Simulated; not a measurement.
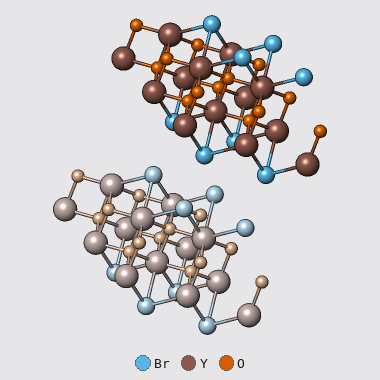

The system is a bilayer of two YBrO sheets (12 atoms in the cell); the picture shows the structure at the first grid point; the lower layer is drawn fainter. 
- The upper layer of a bilayer is slid over the lower one; relaxed at each slide: nothing; the origin of the map has Br7 above Br6; the distance between the facing planes is held at 3.63 Å.
- Places are given modulo a cell vector. The map is drawn in real space over the plane of the slide.
- The grid has 6 × 6 points; 10 points were computed and 26 follow by symmetry.
- Energies are in mJ/m², from the lowest grid point.
- At a held distance the lowest stacking need not be the one that binds best once the distance relaxes.
- The calculation used DFT PBE+D3(BJ), scalar-relativistic, plane waves, PAW. Settings: cutoff 420 eV, k-mesh 9×9×1, gaussian smearing 0.05 eV, no spin polarisation.

Its coordinates:

```
CELL_PARAMETERS angstrom
3.81802 0.00000 0.00000
-1.90901 3.30650 0.00000
0.00000 0.00000 30.91344
ATOMIC_POSITIONS crystal
Br 0.66667 0.33334 0.14557
Y 0.00000 0.00000 0.20806
O 0.33333 0.66666 0.22641
O 0.00000 0.00000 0.28168
Y 0.33333 0.66666 0.30003
Br 0.66667 0.33334 0.36252
Br 0.66667 0.33334 0.47994
Y 0.00000 0.00000 0.54243
O 0.33333 0.66666 0.56079
O 0.00000 0.00000 0.61606
Y 0.33333 0.66666 0.63441
Br 0.66667 0.33334 0.69689
```

Range: slide of the upper layer along the first cell vector from 0.000 to 0.833; slide of the upper layer along the second cell vector from 0.000 to 0.833.

What landscape does the calculation give?

Answer. The lowest grid point is at (2/6, 4/6) of the cell vectors. There is a further well near (4/6, 2/6) of the cell vectors (0.5 mJ/m² above the lowest at that grid point). The highest grid point, (0/6, 0/6) of the cell vectors, lies 38.9 mJ/m² above the lowest. On the interpolated surface the easiest way out of the lowest well to the well at (4/6, 2/6) of the cell vectors passes a barrier of about 4 mJ/m². Facing atoms of the upper layer at the lowest point: Br above O of a deeper plane, the Y behind them above Y; at the highest: Br above Br, the Y behind them above O.

| second ↓, first → | 0/6 | 1/6 | 2/6 | 3/6 | 4/6 | 5/6 |
| --- | --- | --- | --- | --- | --- | --- |
| 5/6 | 29.9 | 16.6 | 4.0 | 4.0 | 16.6 | 29.9 |
| 4/6 | 12.4 | 4.0 | 0.0 | 4.0 | 12.4 | 16.8 |
| 3/6 | 4.0 | 4.0 | 4.0 | 4.0 | 4.4 | 4.4 |
| 2/6 | 12.4 | 16.6 | 12.4 | 4.4 | 0.5 | 4.4 |
| 1/6 | 29.9 | 29.9 | 16.8 | 4.4 | 4.4 | 16.8 |
| 0/6 | 38.9 | 29.9 | 12.4 | 4.0 | 12.4 | 29.9 |

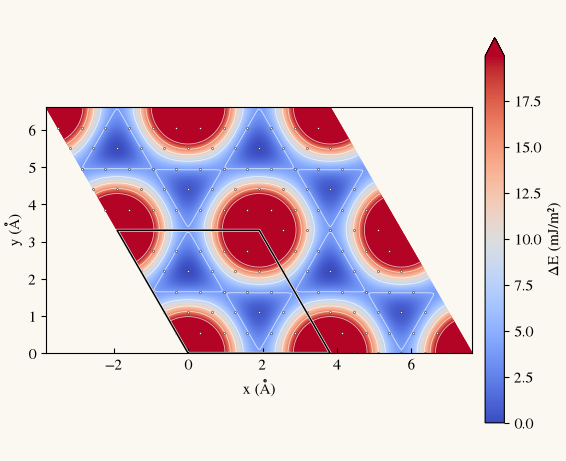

In the figure: a smooth colour map with a few white contour lines, dots at the grid points, the outline of one cell of the 2 × 2 shown, one colour for all values above the top of the scale. Between grid points the surface is interpolated.

Time for the 10 points that were run: 11 min on 1 thread of Intel(R) Xeon(R) Platinum 8488C (Sapphire Rapids), with other jobs on the host.
